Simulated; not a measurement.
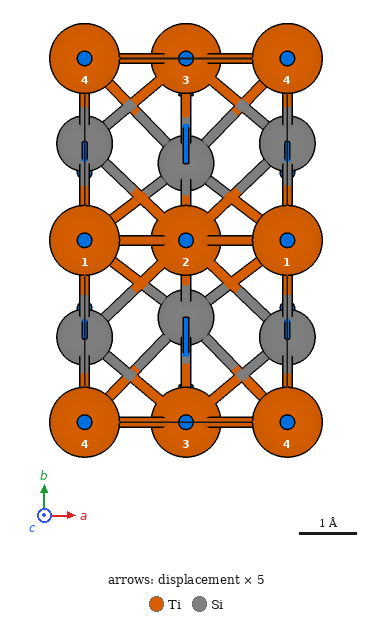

This is a relaxation of crystalline TiSi (set up in Pmm2) (coarse preliminary run). The starting structure is drawn; blue arrows show the displacements (the part carried along by the change of the cell is left out), 5 times their true length.

Style: ball-and-stick. Shown: the cell of the calculation, along the c axis.

Method: DFT r2SCAN, scalar-relativistic, plane waves, PAW.

The input:
```yaml
crystal:
  lattice:
    - [3.618, 0.0, 0.0]
    - [0.0, 6.492, 0.0]
    - [0.0, 0.0, 4.973]
  atoms:
    - { symbol: Ti, position: [0.0, 0.5, 0.0] }
    - { symbol: Ti, position: [0.5, 0.5, 0.5] }
    - { symbol: Ti, position: [0.5, 0.0, 0.5] }
    - { symbol: Ti, position: [0.0, 0.0, 0.0] }
    - { symbol: Si, position: [0.0, 0.766, 0.625] }
    - { symbol: Si, position: [0.0, 0.234, 0.625] }
    - { symbol: Si, position: [0.5, 0.288, 0.078] }
    - { symbol: Si, position: [0.5, 0.712, 0.078] }
basis:
  ecutwfc: 500
kpoints:
  mp_grid: { grid: [6, 4, 4] }
hamiltonian:
  xc: r2scan
scf:
  occupations: { method: gaussian, width: 0.1 }
output:
  forces: true
  stress: true
  eigenvalues: true
relax:
  adjacent_minimum: "off"
  f_tol: 0.05
  max_steps: 80
  cell: { stress_tol: 0.5 }
```

Run as
```bash
dft run input.yaml --threads 2 --pin off --max-ram 5120MiB --backend cpu --events-out ev --progress --plain --runs-dir out
```

**Atoms of which element are displaced furthest, and by how much?**

Silicon: up to 0.33 Å, against 0.21 Å for titanium.

**Describe the change and its energy.**

The energy falls by 441 meV per atom in 7 accepted moves (9 points after the start). The largest force component goes from 3.4 to 0.0044 eV/Å. Pressure: 16.58 GPa at the start and 0.00 GPa at the end. The line search rejected the trial step at point 5 of the run, counted from 0. At 1 point the geometry stayed and the basis and grid were re-selected for the new cell (energy shift of 0.4 meV per atom at most each time). The largest moves relative to the cell, 0.33 Å, are those of Si5 and Si6. Si5 goes roughly along [0 −1 −3]. By element the largest moves are Si 0.33 Å, Ti 0.21 Å. The volume changes by −1.8 %, with a 3.618 → 3.694 Å (+2.1 %), b 6.492 → 7.633 Å (+17.6 %), c 4.973 → 4.069 Å (−18.2 %). Some distances before and after: Si7–Si8 2.753 → 3.817 Å, Si5–Si6 3.038 → 3.817 Å, Ti1–Si5 3.556 → 2.790 Å, Ti4–Si5 3.460 → 2.789 Å. Bond angles that change, for instance: Ti2–Si6–Ti3 151.1° → 180.0°, Ti3–Si6–Ti4 78.7° → 60.6°, Ti1–Si6–Ti2 73.8° → 60.6°. The space group (tolerance 0.01 Å) goes from Pmm2 (No. 25) to Cmmm (No. 65).

A run of the r2SCAN cell relaxation behind this (8 atoms in its input) needed 3.3 min of wall time on 2 threads of Arm Neoverse V2, with a peak memory of 0.63 GiB. The host was shared, so the time is rough. The program was a development build.
